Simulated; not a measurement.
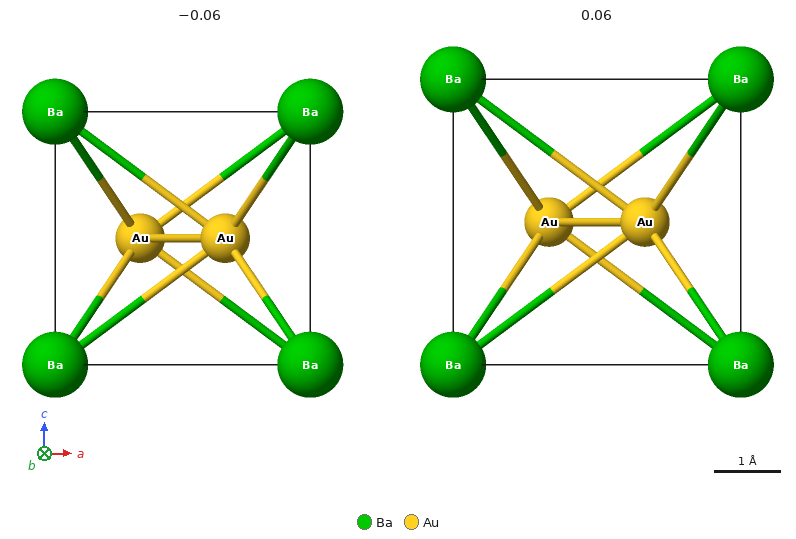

A crystal of BaAu$_{2}$ (set up in P6/mmm), under equal strain along all axes (cell held, atoms fixed by symmetry), with energies (extrapolated to zero smearing) counted from the relaxed crystal, which is the row at zero. The picture shows the first and the last member. A ball-and-stick model of the cell of the calculation, seen along the b axis.

Computed with an electronic-structure code: DFT PBEsol, scalar-relativistic, plane waves, PAW. Set-up: plane-wave cutoff 420 eV; k-point mesh 12 × 12 × 12; occupations gaussian; smearing width 0.1 eV; no spin polarisation.

```csv
strain,energy (meV/atom),a (Å),c (Å)
−0.06,212.46,4.497,3.862
−0.04,86.38,4.592,3.945
−0.02,?,?,?
0.0,0.00,4.784,4.109
0.02,17.21,4.879,4.191
0.04,63.21,4.975,4.273
0.06,131.30,5.071,4.355
```

Fill in the missing row.

Answer. A parabola through three neighbouring rows (−0.06, −0.04, 0.0) gives, with Lagrange weights, (−0.3333)(212.46) + (1.0000)(86.38) + (0.3333)(0.00) = 15.57 meV/atom. The calculation gives 19.69 meV/atom (a = 4.688 Å, c = 4.027 Å). The estimate is 4.12 meV/atom too low. From the first member to the last: Au–Ba 3.236 → 3.649 Å, Au–Au 2.596 → 2.928 Å.

The whole series:

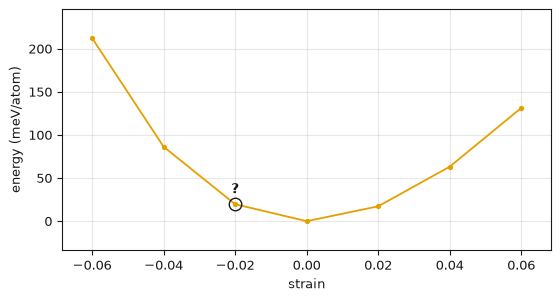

Whether another phase lies lower wasn't checked.

Run times: 7 of the runs behind this (PBEsol single point; inputs of 3 atoms) took 16 to 29 s of wall time each (median 21 s), on one thread of Arm Neoverse V1 or Arm Neoverse V2. Launch command: `dft run input.yaml --threads 1 --pin off --max-ram 2560MiB --backend cpu --events-out ev --progress --plain --runs-dir out`. The hosts were shared, so the times are rough. The program was a development build.
